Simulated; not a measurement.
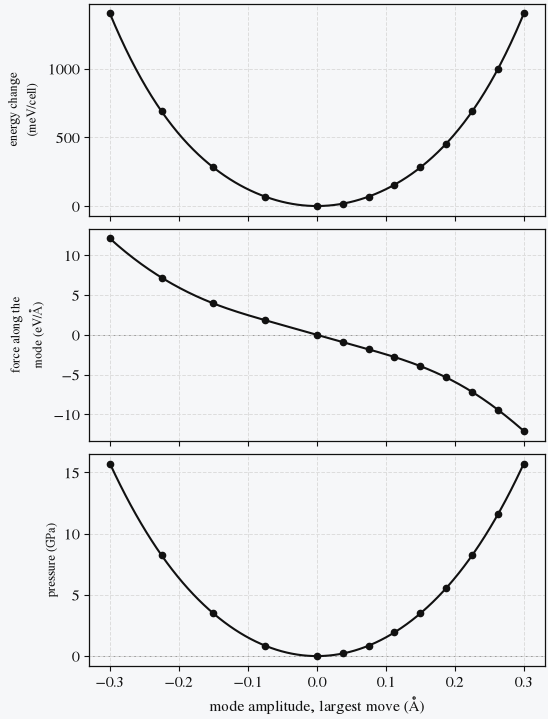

The figure shows the energy change, force along the mode and pressure against mode amplitude for AlRu, space group Pm-3m (No. 221).

Starting cell:
```
CELL_PARAMETERS angstrom
-3.00408 0.00000 -3.00408
0.00000 -3.00408 -3.00408
-3.00408 -3.00408 0.00000
ATOMIC_POSITIONS crystal
Al 0.50000 0.50000 0.50000
Al 0.00000 0.00000 0.00000
Ru 0.25000 0.25000 0.25000
Ru 0.75000 0.75000 0.75000
```

Displacement pattern for amplitude 1 (x, y, z for each atom, in the order of the cell):
| atom | x | y | z |
| --- | --- | --- | --- |
| Al1 | 0.00 | 0.00 | 0.00 |
| Al2 | 0.00 | 0.00 | 0.00 |
| Ru3 | −1.00 | 0.00 | 0.00 |
| Ru4 | 1.00 | 0.00 | 0.00 |

Calculation: a normal mode of the cell frozen into a crystal at growing amplitude, by plane-wave density functional theory with PAW datasets, free energies less that of the undisturbed cell, pressure positive in compression; scalar-relativistic. Level: PBE, no spin polarisation.

```
       setting                   value
   wave cutoff                  420 eV
        k mesh                18×18×18
   occupations                Gaussian
smearing width                 0.15 eV
       k shift  (0, 0, 0) (mesh steps)
         start                 relaxed
```

The points at mode amplitude −0.225, −0.075, 0.15 and 0.3 follow from computed ones by symmetry.

Is the given structure stable along this path?

Yes: the energy rises on both sides of the starting structure, which is therefore a minimum along this path.

What does the force along the mode do across the range?

It falls from 12.1 eV/Å at mode amplitude −0.3000 Å to −12.1 eV/Å at 0.3000 Å, and changes sign near 0.000 Å.

The computed values:

```tsv
mode amplitude, largest move (Å)	energy change (meV/cell)	force along the mode (eV/Å)	pressure (GPa)
-0.3000	1401.4	12.1	15.7
-0.2250	688.2	7.2	8.2
-0.1500	280.7	3.9	3.5
-0.0750	68.6	1.8	0.8
0.0000	0.0	0.0	0.0
0.0375	17.1	-0.9	0.2
0.0750	68.6	-1.8	0.8
0.1125	155.0	-2.8	1.9
0.1500	280.7	-3.9	3.5
0.1875	454.2	-5.4	5.5
0.2250	688.2	-7.2	8.2
0.2625	998.2	-9.4	11.6
0.3000	1401.4	-12.1	15.7
```

Cost: 9 of the runs behind this (PBE single point; inputs of 4 atoms) needed 14 to 26 s of wall time each (median 25 s), on 2 threads of Intel Xeon at 2.5 GHz (Skylake/Cascade Lake). Launch command: `dft run input.yaml --threads 2 --pin off --max-ram 5120MiB --backend cpu --events-out ev --progress --plain --runs-dir out`. The hosts were shared, so the times are rough. The program was a development build.
